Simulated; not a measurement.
GeI2 (slab)

The calculation's input:

```
crystal:
  lattice:
    - [4.2139240104, 0.0, 0.0]
    - [-2.1069620052, 3.6493652427, 0.0]
    - [0.0, 0.0, 33.0185881116]
  atoms:
    - { symbol: I, position: [0.6666666667, 0.3333333333, 0.4468588111] }
    - { symbol: Ge, position: [0.0, 0.0, 0.5] }
    - { symbol: I, position: [0.3333333333, 0.6666666667, 0.5531411889] }
  periodic: [true, true, false]
basis:
  ecutwfc: 420
kpoints:
  mp_grid: { grid: [9, 9, 1] }
hamiltonian:
  xc: pbe
  dispersion: d3bj
scf:
  occupations: { method: gaussian, width: 0.02 }
output:
  forces: true
  stress: true
  eigenvalues: true
  write_density: true
  write_potential: true
  elf: true
  volumetric_format: npy
relax:
  adjacent_minimum: "off"
  f_tol: 0.005
  max_steps: 80
  cell: { stress_2d_tol: 0.02 }
```

Command:

```sh
dft run input.yaml --threads 1 --pin off --max-ram 3072MiB --backend cpu --events-out ev --progress --plain --runs-dir out
```

The fields are those of the relaxed geometry.

These are results of DFT PBE+D3(BJ), scalar-relativistic, plane waves, PAW, not measurements.

Core electrons are frozen (PAW), and the valence fields are smoothed inside the atomic spheres.

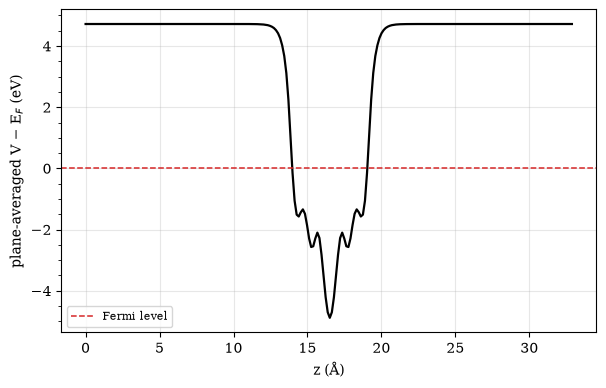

Figure 1. Plane average of the electrostatic potential energy of an electron across the slab.

Question: How far above the Fermi level of the calculation is the vacuum level?

Answer: 4.7 eV. The slab has a gap, so the Fermi level lies inside it and this isn't a work function in the metallic sense.

Question: How thick is the slab, and how wide the vacuum?

Answer: The outermost nuclei are 3.5 Å apart, in 3 atomic planes; the empty part of the cell is 29.5 Å wide.

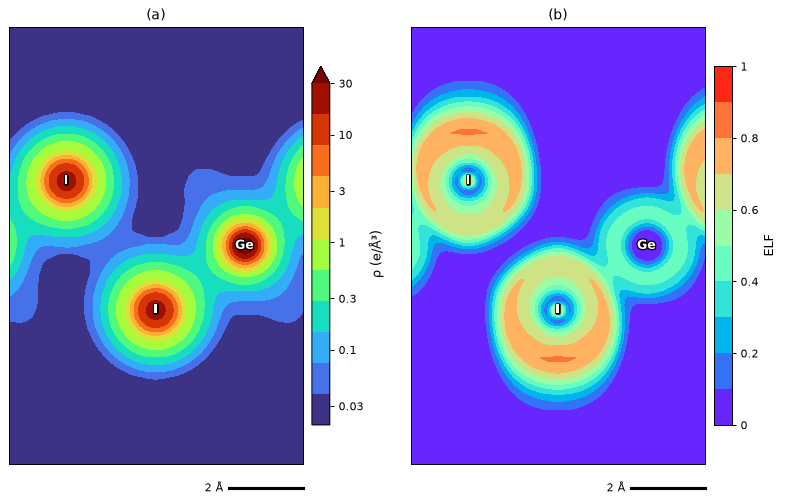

Figure 2. (a) valence charge density (pseudo); (b) electron localisation function on the (110) plane of the calculation cell, a cut from vacuum to vacuum.

Question: Interpret the plot.

Answer: Atoms in the plane: I and Ge. Ge–I (3.00 Å): ρ is about 0.26 e/Å³ halfway; the ELF is about 0.50 at the midpoint and 0.40 at its lowest between the atoms. The density dies away to nearly zero in the vacuum. The ELF also peaks beside I, away from the bonds: lone-pair regions.

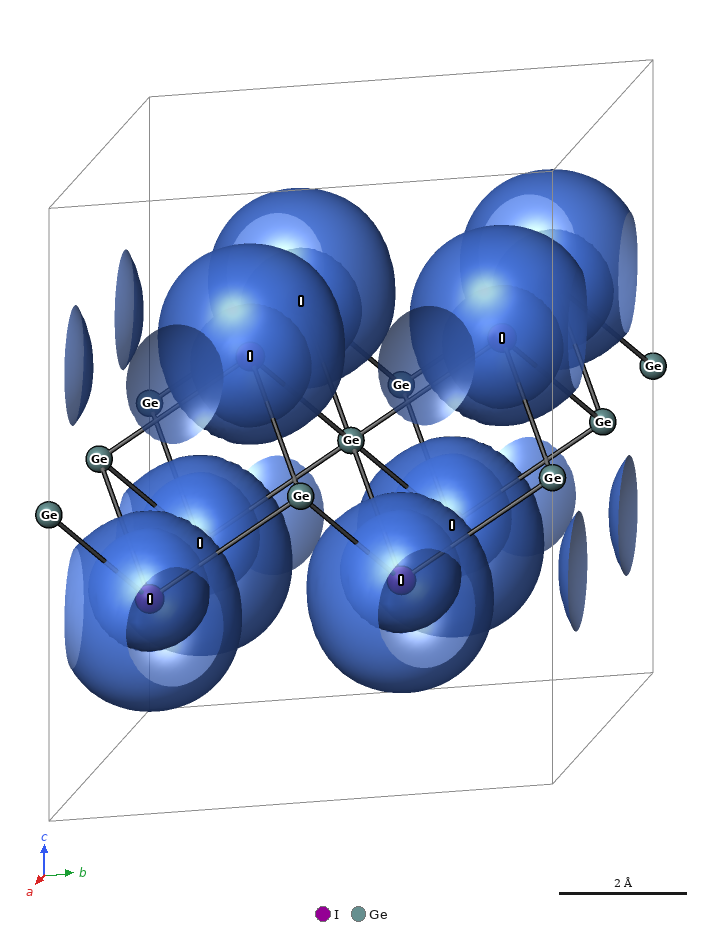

Figure 3. Isosurface of the ELF at 0.65 (blue), seen slightly off an axis. Core shells and regions of very low density are left out. Sticks mark near contacts.

Question: Where are the electrons localised?

Answer: The surface consists of two regions wrapped around I (the valence shell of each), counted in one cell of 3 atoms. Counts are for one cell; the picture repeats the cell along the surface.

A run of the PBE+D3(BJ) cell relaxation behind this (3 atoms in its input) took 36 s of wall time on one thread of Intel Xeon 6975P-C (Granite Rapids), with a peak memory of 0.82 GiB. The host was shared with other jobs. The program was a development build.
